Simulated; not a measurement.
**Run report: Tl₁₁Br₁₂, geometry relaxation (part 1 of 3)**

Tl₁₁Br₁₂ (defect cell, 23 atoms in the cell), computed with DFT PBE+D3(BJ), scalar-relativistic, plane waves, PAW, no spin polarisation.

The structure derives from a Materials Project entry. It belongs to a series of runs on one base structure; here: Tl vacancy after atom 6 has jumped, atoms relaxed.

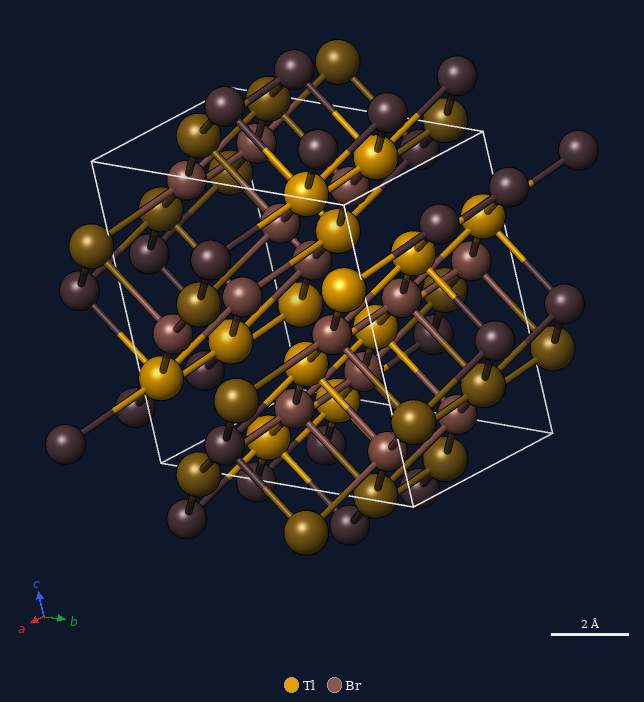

**Figure 1.** The structure as given in the input (ball-and-stick view of the cell of the calculation, seen slightly off an axis; neighbours outside the cell are drawn fainter). Near neighbours in the crystal (not all of them lie inside the picture): Tl has 5 Br at 3.14 to 3.33 Å; Br has 4 Tl at 3.14 to 3.33 Å; Br has 5 Tl at 3.14 to 3.33 Å.

Summary

```csv
quantity,value
outcome,converged
electrons treated,227
free energy,−159307.9922 eV
Fermi energy,3.717 eV
gap on the k-point mesh,none (metallic)
pressure,−0.21 GPa
final volume,809.43 Å³
largest force (length of the vector) at the end,0.007 eV/Å
hardware,"4 threads of Intel Xeon (Sapphire Rapids), 64 GiB of memory available, shared host"
wall time,5 min (CPU time 20 min)
peak memory,3.2 GiB
```

Notes

Notes on the run: the SCF threshold is looser than advised for the printed stress. Spin–orbit coupling is left out, which matters for Tl. The cell holds an odd number of electrons but the run has no spin polarisation.

Input
```yaml
crystal:
  lattice:
    - [0.0, 0.0, 9.9780691153]
    - [-6.5494335401, 6.1929951826, 4.9890345576]
    - [-6.5494335401, -6.1929951826, 4.9890345576]
  atoms:
    - { symbol: Tl, position: [0.375, 0.6123082249, 0.3876917751] }
    - { symbol: Tl, position: [0.7083333333, 0.2789748915, 0.0543584418] }
    - { symbol: Tl, position: [0.2083333333, 0.2789748915, 0.0543584418] }
    - { symbol: Tl, position: [0.5416666667, 0.9456415582, 0.7210251085] }
    - { symbol: Tl, position: [0.0416666667, 0.9456415582, 0.7210251085] }
    - { symbol: Tl, position: [0.875, 0.6123082249, 0.3876917751] }
    - { symbol: Tl, position: [0.125, 0.3876917751, 0.6123082249] }
    - { symbol: Tl, position: [0.4583333333, 0.0543584418, 0.2789748915] }
    - { symbol: Tl, position: [0.9583333333, 0.0543584418, 0.2789748915] }
    - { symbol: Tl, position: [0.2916666667, 0.7210251085, 0.9456415582] }
    - { symbol: Tl, position: [0.7916666667, 0.7210251085, 0.9456415582] }
    - { symbol: Br, position: [0.625, 0.134397832, 0.865602168] }
    - { symbol: Br, position: [0.125, 0.134397832, 0.865602168] }
    - { symbol: Br, position: [0.4583333333, 0.8010644987, 0.5322688347] }
    - { symbol: Br, position: [0.9583333333, 0.8010644987, 0.5322688347] }
    - { symbol: Br, position: [0.2916666667, 0.4677311653, 0.1989355013] }
    - { symbol: Br, position: [0.7916666667, 0.4677311653, 0.1989355013] }
    - { symbol: Br, position: [0.875, 0.865602168, 0.134397832] }
    - { symbol: Br, position: [0.375, 0.865602168, 0.134397832] }
    - { symbol: Br, position: [0.7083333333, 0.5322688347, 0.8010644987] }
    - { symbol: Br, position: [0.2083333333, 0.5322688347, 0.8010644987] }
    - { symbol: Br, position: [0.5416666667, 0.1989355013, 0.4677311653] }
    - { symbol: Br, position: [0.0416666667, 0.1989355013, 0.4677311653] }
basis:
  ecutwfc: 420
kpoints:
  mp_grid: { grid: [4, 4, 4] }
hamiltonian:
  xc: pbe
  dispersion: d3bj
scf:
  occupations: { method: gaussian, width: 0.05 }
output:
  forces: true
  stress: true
  eigenvalues: true
  write_density: true
  write_potential: true
  elf: true
  volumetric_format: npy
relax:
  adjacent_minimum: "off"
  f_tol: 0.02
  max_steps: 50
```

Launched with:
```bash
dft run input.yaml --threads 4 --pin off --max-ram 9216MiB --backend cpu --events-out ev --progress --plain --runs-dir out
```

Log
```
Warning: output.stress: scf.convergence.dr2_threshold = 1e-7 eV (the SCF's general default) is looser than the 2.3e-9 eV advised for a printed stress (1e-10 eV for each atom of the cell: 23). What an SCF threshold leaves in a stress goes as its square root, and in the free energy as the threshold itself, and one threshold admits the most on a small cell: of the crystals measured, under no hybrid functional and no lock of the moments, on runs that ended without the residual-converged pass, on stresses that held no estimate of that error, the worst erred by over 100 MPa in a component at 1e-7 eV an atom and by under 5 at 1e-10. Every solve of this run answers to scf.convergence.dr2_threshold, and the tensor of one is reported: a single SCF on the reported geometry and on this run's grids (its basis.xc_grid and basis.ecutrho_ratio typed), with scf.convergence.dr2_threshold at 2.3e-9 eV or tighter, prints it and tightens no other solve. Else set scf.convergence.dr2_threshold to 2.3e-9 eV or tighter. The threshold is an SCF's pass mark: one that does not reach it within its budget of iterations ends unconverged, or closes short of it on a stop that the run arms, and scf.convergence.dr2_threshold's page says what that costs each kind of run
Engine: dft, x86_64-unknown-linux-gnu
Pseudopotentials: kind: paw
Pseudopotential: Tl, paw, valence charge 13, recommended cutoff 420 eV (normal), Tl.paw
Pseudopotential: Br, paw, valence charge 7, recommended cutoff 420 eV (normal), Br.paw
Functional definition: PBE
  parameter kappa = 0.804
  parameter beta = 0.06672455060314922
  exchange = pbe_x(kappa = kappa, mu = beta*pi^2/3)
  correlation = pbe_c(beta = beta)
Crystal: 23 atoms, lattice volume = 809.433 Å³
Basis set: ecut = 420 eV, 15861 PW (Γ), exchange–correlation on 144×144×144 points (8 copies of the dense FFT grid, shifted against one another)
Bands: 137, of which v1, the nominal top of the filled ones, is band 114 counted from 1 (113 counted from 0)
Symmetry: 4 space group operations
Space group: Imm2 (ITA 44), of the structure as read, at distance tolerance 9.3e-5 Å
k-points: 18 of 64 (time reversal used)
Non-local potential: Tl, projectors of the file, l = 0: 2, l = 1: 2, l = 2: 2, l = 3: 1
Non-local potential: Br, projectors of the file, l = 0: 2, l = 1: 2, l = 2: 2
PAW form: soft (Blöchl's): semilocal exchange-correlation on the pseudo side does not see the compensation charge
PAW one-centre angular grid: Tl, 590 points (default); XC on 64 Gauss nodes
PAW one-centre angular grid: Br, 110 points (default); XC on 64 Gauss nodes
Initial density: superposition of atomic densities (neutral atoms: chi_scale 0, normalization atom), corrected by the library's trained network
Initial wavefunctions: pseudopotential atomic-orbital guess
Functional: x = pbe(κ = 0.804, μ = 0.2195149727645171), c = pbe(β = 0.06672455060314922)
SCF iter   1: F=—  HF=-159307.810889 eV  |F-HF|=—  |Δ(HF+E_count)|=         —  Δρ=1.78e-3  dr2=3.26e-2  ethr=1.77e-3  ⟨swp⟩=7.2  Hψ=9405  notcnv=0  defer=13
preconditioner: auto → LDOS  [metal: Δε(μ)=0.027 eV  Ē_g=11.290 eV  σ=0.050 eV  W_gap=0.30  n_scr=162 (ndim 8)  ℏωp=19.7 eV  f_vac=0.048  D(μ)=9.17/eV (n_scr^D=38)  β→1.0]
SCF iter   2: F=—  HF=-159307.793324 eV  |F-HF|=—  |Δ(HF+E_count)|=   1.76e-2  Δρ=9.12e-4  dr2=1.55e-2  ethr=1.44e-5  ⟨swp⟩=2.3  Hψ=4922  notcnv=0  defer=117
SCF iter   3: F=—  HF=-159307.791167 eV  |F-HF|=—  |Δ(HF+E_count)|=   2.16e-3  Δρ=5.41e-4  dr2=6.70e-3  ethr=6.84e-6  ⟨swp⟩=2.0  Hψ=3993  notcnv=0  defer=117
SCF iter   4: F=—  HF=-159307.790200 eV  |F-HF|=—  |Δ(HF+E_count)|=   9.67e-4  Δρ=2.11e-4  dr2=1.05e-3  ethr=2.95e-6  ⟨swp⟩=2.9  Hψ=4384  notcnv=0  defer=117
SCF iter   5: F=—  HF=-159307.789999 eV  |F-HF|=—  |Δ(HF+E_count)|=   2.01e-4  Δρ=1.00e-4  dr2=2.84e-4  ethr=4.64e-7  ⟨swp⟩=2.8  Hψ=4019  notcnv=0  defer=117
SCF iter   6: F=—  HF=-159307.789935 eV  |F-HF|=—  |Δ(HF+E_count)|=   6.39e-5  Δρ=3.90e-5  dr2=3.72e-5  ethr=1.25e-7  ⟨swp⟩=2.0  Hψ=3956  notcnv=0  defer=117
SCF iter   7: F=-159307.789924 eV  HF=-159307.789927 eV  |F-HF|=3.33e-6  |Δ(HF+E_count)|=   7.99e-6  Δρ=1.27e-5  dr2=4.00e-6  ethr=4.41e-9  ⟨swp⟩=18.1  Hψ=27549  notcnv=0
SCF 1 converged in 7 iterations: F = -159307.789924 eV  dr2 = 4.00e-6
  greatest PAW one-centre occupation: 0.967 electrons in one spin orbital (limit 2), on the Tl atom at site 6 (counted from 0), in its partial waves of l = 2
relax step   1: F+E_penalty+E_count = -159307.78992362 eV  Δ(F+E_penalty+E_count) = +0.000e0 eV  max|allowed force component| = 1.912e-1 eV/Å  Δτ_max = 0.0000 Å  (7 SCF iters, dr2 threshold 1.00e-5 eV, accepted)
Initial density: handed on by an earlier stage of this run
Initial wavefunctions: those handed on with the density
iter 1 solved again at ethr=1.02e-4 eV; its pass at ethr=3.10e-3 eV (dr2=2.32e-1 eV) is discarded
SCF iter   1: F=—  HF=-159307.977876 eV  |F-HF|=—  |Δ(HF+E_count)|=         —  Δρ=3.56e-3  dr2=2.50e-1  ethr=1.02e-4  ⟨swp⟩=1.5  Hψ=7294  notcnv=0  defer=300
preconditioner: auto → LDOS  [metal: Δε(μ)=0.045 eV  Ē_g=11.317 eV  σ=0.050 eV  W_gap=0.41  n_scr=162 (ndim 8)  ℏωp=19.7 eV  f_vac=0.048  D(μ)=5.74/eV (n_scr^D=16)  β→1.0]
SCF iter   2: F=—  HF=-159308.088663 eV  |F-HF|=—  |Δ(HF+E_count)|=   1.11e-1  Δρ=5.14e-3  dr2=6.58e-1  ethr=1.02e-4  ⟨swp⟩=3.1  Hψ=5403  notcnv=0  defer=300  recentre
SCF iter   3: F=—  HF=-159307.913171 eV  |F-HF|=—  |Δ(HF+E_count)|=   1.75e-1  Δρ=4.60e-4  dr2=2.77e-3  ethr=1.02e-4  ⟨swp⟩=2.8  Hψ=4163  notcnv=0  defer=300
SCF iter   4: F=—  HF=-159307.912725 eV  |F-HF|=—  |Δ(HF+E_count)|=   4.46e-4  Δρ=1.49e-4  dr2=4.51e-4  ethr=1.22e-6  ⟨swp⟩=3.0  Hψ=4337  notcnv=0  defer=300
SCF iter   5: F=—  HF=-159307.913147 eV  |F-HF|=—  |Δ(HF+E_count)|=   4.23e-4  Δρ=4.26e-5  dr2=4.03e-5  ethr=1.99e-7  ⟨swp⟩=2.0  Hψ=4290  notcnv=0  defer=300
SCF iter   6: F=—  HF=-159307.913139 eV  |F-HF|=—  |Δ(HF+E_count)|=   8.24e-6  Δρ=1.65e-5  dr2=6.81e-6  ethr=1.77e-8  ⟨swp⟩=2.0  Hψ=3817  notcnv=0  defer=300
SCF iter   7: F=-159307.913137 eV  HF=-159307.913138 eV  |F-HF|=5.84e-7  |Δ(HF+E_count)|=   1.55e-6  Δρ=5.66e-6  dr2=7.25e-7  ethr=1.01e-9  ⟨swp⟩=18.0  Hψ=22872  notcnv=0
WARN: dispersion: an atom stands within reach of a switch of its C6 between two reference coordination numbers of its element: through that C6 alone, e_disp changes by 0.025 eV or more while the distances to its neighbours run over a stretch of 0.05 Å that contains this geometry (sites counted from 0 in the run's list of atoms or, in a supercell that it derives, in that cell's: here a list of 23) — site 0 (Tl): coordination number 2.799 (about 2.42 to 3.18 with every neighbour 0.05 Å farther or nearer), switch near 2.436 between the references 2.942 (weight 0.95) and 1.930 (weight 0.05), e_disp changing by some 0.03 eV; site 5 (Tl): coordination number 2.799 (about 2.42 to 3.18 with every neighbour 0.05 Å farther or nearer), switch near 2.436 between the references 2.942 (weight 0.95) and 1.930 (weight 0.05), e_disp changing by some 0.03 eV; some 0.06 eV in sum. This is how the published method behaves, and the energy and the forces stay consistent. Where you compare this geometry's total energy with another's, compare their components.e_disp too, and, where the geometries are yours to choose, keep both on one side of the switch, which a site's coordination number tells: a relaxation that ends in reach of it can search the other side under relax.adjacent_minimum: search, except where no move that the cell, the constraints and the symmetry allow carries the atom there
SCF 2 converged in 7 iterations: F = -159307.913137 eV  dr2 = 7.25e-7
relax step   2: F+E_penalty+E_count = -159307.91313702 eV  Δ(F+E_penalty+E_count) = -1.232e-1 eV  max|allowed force component| = 9.848e-2 eV/Å  Δτ_max = 0.0915 Å  (7 SCF iters, dr2 threshold 2.28e-6 eV, accepted)
iter 1 solved again at ethr=1.91e-4 eV; its pass at ethr=3.10e-3 eV (dr2=4.34e-1 eV) is discarded
SCF iter   1: F=—  HF=-159308.084555 eV  |F-HF|=—  |Δ(HF+E_count)|=         —  Δρ=5.08e-3  dr2=4.67e-1  ethr=1.91e-4  ⟨swp⟩=2.0  Hψ=7708  notcnv=0  defer=288
preconditioner: auto → LDOS  [insulator: Δε(μ)=0.083 eV  Ē_g=11.311 eV  σ=0.050 eV  W_gap=0.76  n_scr=162 (ndim 8)  ℏωp=19.7 eV  f_vac=0.048  D(μ)=4.07/eV (n_scr^D=12)  ε∞_Penn≈4.0  β→1.0]
SCF iter   2: F=—  HF=-159308.348405 eV  |F-HF|=—  |Δ(HF+E_count)|=   2.64e-1  Δρ=7.39e-3  dr2=1.42e0  ethr=1.91e-4  ⟨swp⟩=3.6  Hψ=5907  notcnv=0  defer=288  recentre
SCF iter   3: F=—  HF=-159307.965539 eV  |F-HF|=—  |Δ(HF+E_count)|=   3.83e-1  Δρ=8.26e-4  dr2=8.28e-3  ethr=1.91e-4  ⟨swp⟩=3.1  Hψ=4853  notcnv=0  defer=288
SCF iter   4: F=—  HF=-159307.964084 eV  |F-HF|=—  |Δ(HF+E_count)|=   1.45e-3  Δρ=2.33e-4  dr2=9.35e-4  ethr=3.65e-6  ⟨swp⟩=3.0  Hψ=4322  notcnv=0  defer=288
SCF iter   5: F=—  HF=-159307.963878 eV  |F-HF|=—  |Δ(HF+E_count)|=   2.06e-4  Δρ=5.11e-5  dr2=3.91e-5  ethr=4.12e-7  ⟨swp⟩=2.2  Hψ=4014  notcnv=0  defer=288
SCF iter   6: F=—  HF=-159307.964420 eV  |F-HF|=—  |Δ(HF+E_count)|=   5.42e-4  Δρ=2.14e-5  dr2=8.48e-6  ethr=1.72e-8  ⟨swp⟩=2.0  Hψ=4289  notcnv=0  defer=288
SCF iter   7: F=—  HF=-159307.964419 eV  |F-HF|=—  |Δ(HF+E_count)|=   1.20e-6  Δρ=8.08e-6  dr2=1.38e-6  ethr=3.74e-9  ⟨swp⟩=2.0  Hψ=3210  notcnv=0  defer=288
SCF iter   8: F=-159307.964418 eV  HF=-159307.964419 eV  |F-HF|=1.02e-7  |Δ(HF+E_count)|=   3.20e-7  Δρ=2.81e-6  dr2=1.34e-7  ethr=2.67e-10  ⟨swp⟩=17.5  Hψ=21352  notcnv=0
WARN: dispersion: an atom stands within reach of a switch of its C6 between two reference coordination numbers of its element: through that C6 alone, e_disp changes by 0.025 eV or more while the distances to its neighbours run over a stretch of 0.05 Å that contains this geometry (sites counted from 0 in the run's list of atoms or, in a supercell that it derives, in that cell's: here a list of 23) — site 0 (Tl): coordination number 2.290 (about 1.95 to 2.63 with every neighbour 0.05 Å farther or nearer), switch near 2.436 between the references 1.930 (weight 0.76) and 2.942 (weight 0.24), e_disp changing by some 0.04 eV; site 5 (Tl): coordination number 2.290 (about 1.95 to 2.63 with every neighbour 0.05 Å farther or nearer), switch near 2.436 between the references 1.930 (weight 0.76) and 2.942 (weight 0.24), e_disp changing by some 0.04 eV; some 0.07 eV in sum. This is how the published method behaves, and the energy and the forces stay consistent. Where you compare this geometry's total energy with another's, compare their components.e_disp too, and, where the geometries are yours to choose, keep both on one side of the switch, which a site's coordination number tells: a relaxation that ends in reach of it can search the other side under relax.adjacent_minimum: search, except where no move that the cell, the constraints and the symmetry allow carries the atom there
SCF 3 converged in 8 iterations: F = -159307.964418 eV  dr2 = 1.34e-7
relax step   3: F+E_penalty+E_count = -159307.96441846 eV  Δ(F+E_penalty+E_count) = -5.128e-2 eV  max|allowed force component| = 1.138e-1 eV/Å  Δτ_max = 0.2000 Å  (8 SCF iters, dr2 threshold 6.06e-7 eV, accepted)
SCF iter   1: F=—  HF=-159307.989181 eV  |F-HF|=—  |Δ(HF+E_count)|=         —  Δρ=1.72e-3  dr2=4.17e-2  ethr=3.82e-4  ⟨swp⟩=5.0  Hψ=4518  notcnv=0  defer=299
preconditioner: auto → LDOS  [insulator: Δε(μ)=0.081 eV  Ē_g=11.315 eV  σ=0.050 eV  W_gap=0.75  n_scr=162 (ndim 8)  ℏωp=19.7 eV  f_vac=0.049  D(μ)=3.81/eV (n_scr^D=12)  ε∞_Penn≈4.0  β→1.0]
SCF iter   2: F=—  HF=-159308.006192 eV  |F-HF|=—  |Δ(HF+E_count)|=   1.70e-2  Δρ=2.01e-3  dr2=9.90e-2  ethr=1.84e-5  ⟨swp⟩=3.0  Hψ=5205  notcnv=0  defer=292
SCF iter   3: F=—  HF=-159307.979160 eV  |F-HF|=—  |Δ(HF+E_count)|=   2.70e-2  Δρ=2.95e-4  dr2=2.11e-3  ethr=1.84e-5  ⟨swp⟩=2.4  Hψ=4270  notcnv=0  defer=292
SCF iter   4: F=—  HF=-159307.979191 eV  |F-HF|=—  |Δ(HF+E_count)|=   3.09e-5  Δρ=1.14e-4  dr2=2.66e-4  ethr=9.28e-7  ⟨swp⟩=2.6  Hψ=4267  notcnv=0  defer=292
SCF iter   5: F=—  HF=-159307.979116 eV  |F-HF|=—  |Δ(HF+E_count)|=   7.42e-5  Δρ=1.78e-5  dr2=3.63e-6  ethr=1.17e-7  ⟨swp⟩=2.1  Hψ=4050  notcnv=0  defer=292
SCF iter   6: F=-159307.979115 eV  HF=-159307.979116 eV  |F-HF|=2.85e-7  |Δ(HF+E_count)|=   5.93e-7  Δρ=6.14e-6  dr2=5.35e-7  ethr=1.51e-9  ⟨swp⟩=18.2  Hψ=25228  notcnv=0
WARN: dispersion: an atom stands within reach of a switch of its C6 between two reference coordination numbers of its element: through that C6 alone, e_disp changes by 0.025 eV or more while the distances to its neighbours run over a stretch of 0.05 Å that contains this geometry (sites counted from 0 in the run's list of atoms or, in a supercell that it derives, in that cell's: here a list of 23) — site 0 (Tl): coordination number 2.487 (about 2.13 to 2.85 with every neighbour 0.05 Å farther or nearer), switch near 2.436 between the references 2.942 (weight 0.60) and 1.930 (weight 0.40), e_disp changing by some 0.04 eV; site 5 (Tl): coordination number 2.487 (about 2.13 to 2.85 with every neighbour 0.05 Å farther or nearer), switch near 2.436 between the references 2.942 (weight 0.60) and 1.930 (weight 0.40), e_disp changing by some 0.04 eV; some 0.07 eV in sum. This is how the published method behaves, and the energy and the forces stay consistent. Where you compare this geometry's total energy with another's, compare their components.e_disp too, and, where the geometries are yours to choose, keep both on one side of the switch, which a site's coordination number tells: a relaxation that ends in reach of it can search the other side under relax.adjacent_minimum: search, except where no move that the cell, the constraints and the symmetry allow carries the atom there
SCF 4 converged in 6 iterations: F = -159307.979115 eV  dr2 = 5.35e-7
  Residual-converged pass: ⟨swp⟩=1.0  Hψ=2538  notcnv=0  max |occ|·‖R‖ = 7.1e-9 eV (tolerance 1.0e-8 eV)  dr2=5.35e-7  dr2_onsite=1.67e-8  max |Δocc| = 4.3e-11
relax step   4: F+E_penalty+E_count = -159307.97911547 eV  Δ(F+E_penalty+E_count) = -1.470e-2 eV  max|allowed force component| = 8.488e-2 eV/Å  Δτ_max = 0.1007 Å  (6 SCF iters, dr2 threshold 3.43e-6 eV, accepted)
```
